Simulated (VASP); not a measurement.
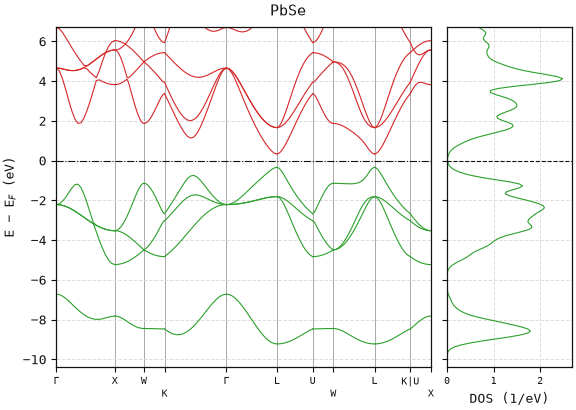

Band structure and density of states. Energies are counted from the Fermi level, put mid-gap where there is a gap. The DOS curve is built from the levels of the k mesh with Gaussians 0.55 eV wide, which also blur the band edges; ripples of that width can come from the mesh.

Q: What lattice type does the k path imply?

A: A face-centred cubic lattice: the path Γ–X–W–K–Γ–L–U–W–L–K|U–X runs through the special points of its Brillouin zone.

System: rocksalt PbSe, space group Fm-3m, 2 atoms in the primitive cell.

```cif
data_structure
_symmetry_space_group_name_H-M 'P 1'
_symmetry_Int_Tables_number 1
_cell_length_a 4.3691
_cell_length_b 4.3691
_cell_length_c 4.3691
_cell_angle_alpha 60.000
_cell_angle_beta 60.000
_cell_angle_gamma 60.000
_cell_volume 58.97
loop_
_atom_site_label
_atom_site_type_symbol
_atom_site_fract_x
_atom_site_fract_y
_atom_site_fract_z
_atom_site_occupancy
Pb1 Pb 0.00000 0.00000 0.00000 1
Se1 Se 0.50000 0.50000 0.50000 1
```

Computed with VASP 6.6.1: r2SCAN, VASP PAW PBE potentials, release 64 (Pb_d, Se), no spin polarisation, no spin-orbit coupling, 9×9×9 k mesh, 520 eV cutoff.

Q: Is there a gap? Give its size, its kind and where the band edges lie.

A: A semiconductor. The gap along this path is 0.67 eV and direct: both edges lie at L.

Q: What are the direct gaps at K, L and Γ?

A: The direct gaps are 6.03 eV at K, 0.67 eV at L and 6.87 eV at Γ.

The PAW data sets were made with another functional. Spin-orbit coupling is left out, which matters for Pb and Se. The cell was derived from a database entry in an earlier step, so it needn't be the measured one.

Run time: the r2SCAN band structure behind this (2 atoms in its input) took 3.6 min (wall time) on one MPI rank of Intel Xeon Platinum 8488C (Sapphire Rapids). Command: `mpirun -np 1 vasp_std > vasp.out`. The host was shared with other jobs.
